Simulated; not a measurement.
A series of calculations on HfS2

## 1. Vibrations

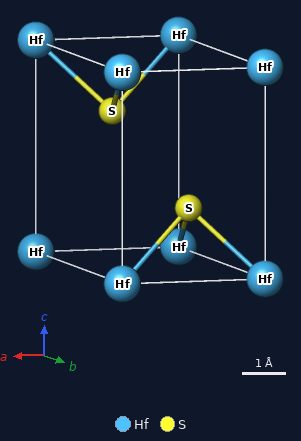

Lattice vibrations of crystalline HfS2 relaxed at 20 GPa, space group P-3m1 (No. 164), at the zone centre. A ball-and-stick model of the cell of the calculation, seen from a free direction.

These are results of DFT PBE+D3(BJ), scalar-relativistic, plane waves, PAW, not measurements. Settings: plane-wave cutoff 420 eV; k-point mesh 12 × 12 × 8; occupations fermi dirac; smearing width 0.15 eV; target pressure 20 GPa; no spin polarisation.

The frequencies depend somewhat on the k-mesh and the smearing.

Which optical modes does it have, at what frequencies, and is it stable there?

Answer. The calculation's cell holds 3 atoms, so there are 6 optical modes, in 4 levels. The optical modes span E_u + E_g + A₂u + A₁g. No level is unstable.

| level | symmetry | frequency (cm⁻¹) | activity |
| --- | --- | --- | --- |
| 1 | E_u | 202 | infrared-active |
| 2 | E_g | 284 | Raman-active |
| 3 | A₂u | 365 | infrared-active |
| 4 | A₁g | 414 | Raman-active |

In this calculation the crystal has no gap, so free carriers would screen its infrared response.

The displacement patterns (one member of each degenerate set):

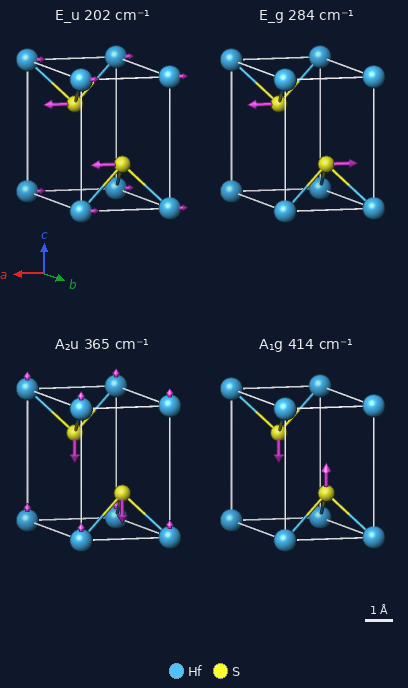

## 2. One mode

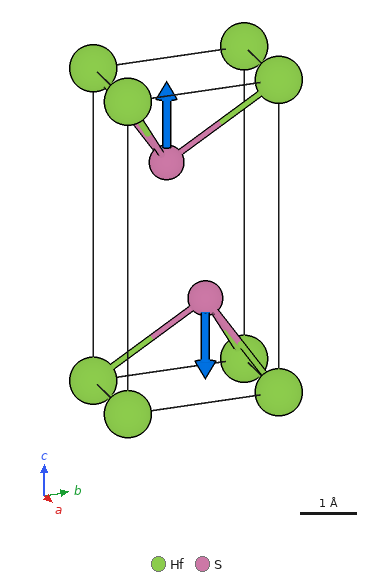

One vibrational mode of solid HfS2 relaxed at 1 GPa at the zone centre. The blue arrows give the relative displacements of the atoms. Style: ball-and-stick. Shown: the cell of the calculation, slightly off an axis.

Level of theory: DFT PBEsol, scalar-relativistic, plane waves, PAW.

The input:
```yaml
crystal:
  lattice:
    - [3.5745717796, 0.0, 0.0]
    - [-1.7872858898, 3.0956699688, 0.0]
    - [0.0, 0.0, 5.7461293021]
  atoms:
    - { symbol: Hf, position: [0.0, 0.0, 0.0] }
    - { symbol: S, position: [0.6666666667, 0.3333333333, 0.7469481954] }
    - { symbol: S, position: [0.3333333333, 0.6666666667, 0.2530518046] }
basis:
  ecutwfc: 420
kpoints:
  mp_grid: { grid: [12, 12, 6] }
hamiltonian:
  xc: pbesol
scf:
  occupations: { method: fixed }
output:
  eigenvalues: true
phonons:
  method: dfpt
  dielectric: true
  rigid_motions: translations
  eigenvectors: true
```

Launched with:
```bash
dft run input.yaml --threads 1 --pin off --max-ram 3072MiB --backend cpu --events-out ev --progress --plain --runs-dir out
```

Frequencies are those without the non-analytic (LO–TO) term.

Question: Describe the mode and give its frequency.

Answer: This is the A₁g mode at 9.9 THz, the highest optical level, Raman-active by symmetry. The Hf atoms stay at rest; all motion is along c; atoms of one kind move against one another, with no net shift of their sublattice.

## 3. One mode

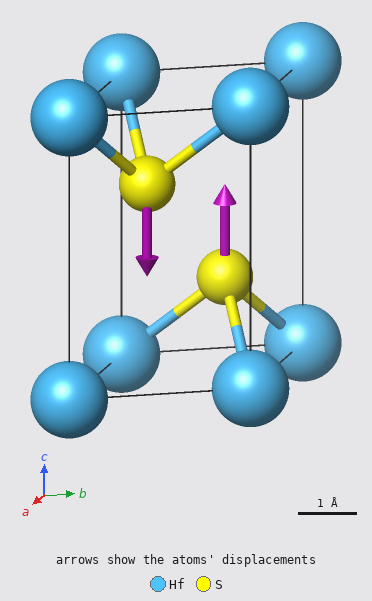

One vibrational mode of solid HfS$_{2}$ relaxed at 30 GPa at the zone centre. Displacements are drawn as purple arrows; their common scale and sign are arbitrary. Style: ball-and-stick. Shown: the cell of the calculation, slightly off an axis.

Method: DFT PBEsol, scalar-relativistic, plane waves, PAW. Set-up: plane-wave cutoff 420 eV; k-point mesh 12 × 12 × 8; occupations fermi dirac; smearing width 0.15 eV; target pressure 30 GPa; no spin polarisation.

The frequencies depend somewhat on the k-mesh and the smearing.

> Give the symmetry, activity and frequency of this mode.

This is the A₁g mode at 437 cm⁻¹, the highest optical level, Raman-active by symmetry. The Hf atoms stay at rest; all motion is along c; atoms of one kind move against one another, with no net shift of their sublattice.

## 4. Softest mode

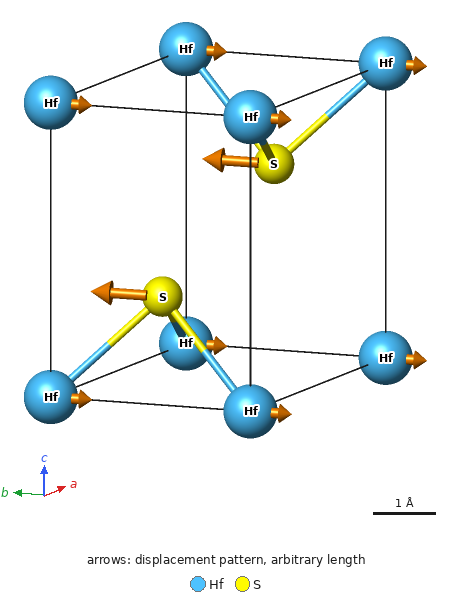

The lowest optical mode of a crystal of HfS$_{2}$ relaxed at 25 GPa, space group P-3m1 (No. 164), at the zone centre. Displacements are drawn as orange arrows; their common scale and sign are arbitrary. A ball-and-stick model of the cell of the calculation, seen from a free direction.

All numbers below come from an electronic-structure code, DFT PBE+D3(BJ), scalar-relativistic, plane waves, PAW. Settings: plane-wave cutoff 420 eV; k-point mesh 12 × 12 × 8; occupations fermi dirac; smearing width 0.15 eV; target pressure 25 GPa; no spin polarisation.

The frequencies depend somewhat on the k-mesh and the smearing.

**Is the structure stable against all modes at this point?**

Yes: this softest mode has a real frequency, and so have all others here. That speaks for this wave vector alone: the rest of the zone isn't judged here. This is the E_u mode (doubly degenerate; one member of the set is drawn) at 210 cm⁻¹, the lowest optical level, infrared-active by symmetry. The S sublattice moves against the Hf sublattice, along b; the kinetic energy is shared as S 74 %, Hf 26 %. In this calculation the crystal has no gap, so free carriers would screen its infrared response.

Wall time of the runs: PBE+D3(BJ) phonon run (2 runs), 5.8 to 5.9 min each; PBEsol phonon run (2 runs), 4.7 to 17 min each. They ran on one thread of AMD EPYC (Zen 3) or Intel Xeon at 2.5 GHz (Skylake/Cascade Lake). This isn't a like-for-like benchmark. The hosts were shared, so the times are rough. The program was a development build.
